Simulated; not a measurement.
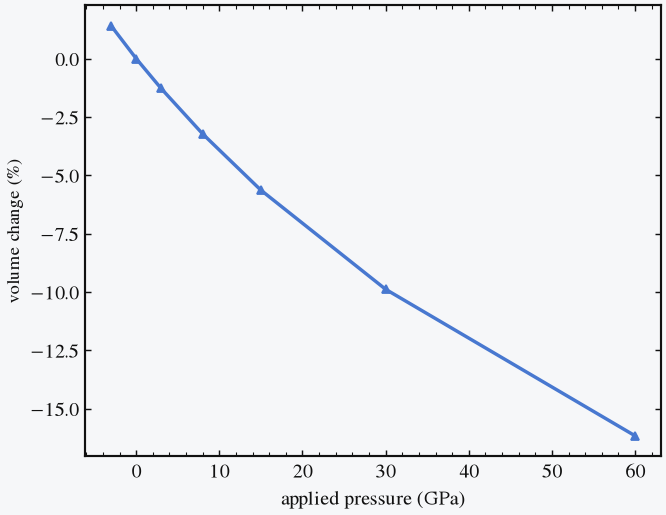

Plotted: volume change against applied pressure for SiNi₂, space group P6_3/mmc (No. 194).

The given structure:
```xyz
6
Lattice="3.8695 0.0000 0.0000 -1.9348 3.3511 0.0000 0.0000 0.0000 4.9268" Properties=species:S:1:pos:R:3 pbc="T T T"
Si    0.0000    2.2341    3.6951
Si    1.9347    1.1170    1.2317
Ni    0.0000    0.0000    0.0000
Ni    0.0000    0.0000    2.4634
Ni    0.0000    2.2341    1.2317
Ni    1.9347    1.1170    3.6951
```

How it was computed, with an electronic-structure code: volume, enthalpy and cell of a crystal along a series of hydrostatic pressures at zero temperature, keeping its symmetry; changes are against the given cell; the k mesh follows the cell and the gap; plane waves with PAW datasets, Γ-centred k mesh; energies extrapolated to zero smearing. Level: r2SCAN, no spin polarisation.

```csv
setting,value
wave cutoff,500 eV
occupations,Gaussian
k mesh at zero pressure,12×12×8
smearing width at zero pressure,0.1 eV
```

From this curve and the settings, what does the calculation give for the change of a, change of c and enthalpy change at the same points?

The change of a falls from 0.40 % at applied pressure −3 GPa to −5.17 % at 60 GPa. The change of c falls from 0.59 % at applied pressure −3 GPa to −6.78 % at 60 GPa. The enthalpy change rises from −0.20 eV/atom at applied pressure −3 GPa to 3.62 eV/atom at 60 GPa.

```
applied pressure (GPa)  change of a (%)  change of c (%)  enthalpy change (eV/atom)
                    -3             0.40             0.59                      -0.20
                     0             0.00             0.00                       0.00
                     3            -0.37            -0.55                       0.20
                     8            -0.95            -1.37                       0.52
                    15            -1.68            -2.38                       0.97
                    30            -3.04            -4.15                       1.89
                    60            -5.17            -6.78                       3.62
```

Limits of the calculation: no spin polarisation, a magnetic state may lie lower.

Time and hardware: 7 timed runs behind this (inputs of 6 atoms) took 96 s to 7.3 min of wall time each (median 4.2 min), on 1 to 2 threads of Arm Neoverse V2 or Intel Xeon at 2.5 GHz (Skylake/Cascade Lake). Among them: r2SCAN cell relaxation, 96 s on 2 threads. Launch command of the longest: `dft run input.yaml --threads 1 --pin off --max-ram 2560MiB --backend cpu --events-out ev --progress --plain --runs-dir out`. The hosts were shared with other jobs. The program was a development build.
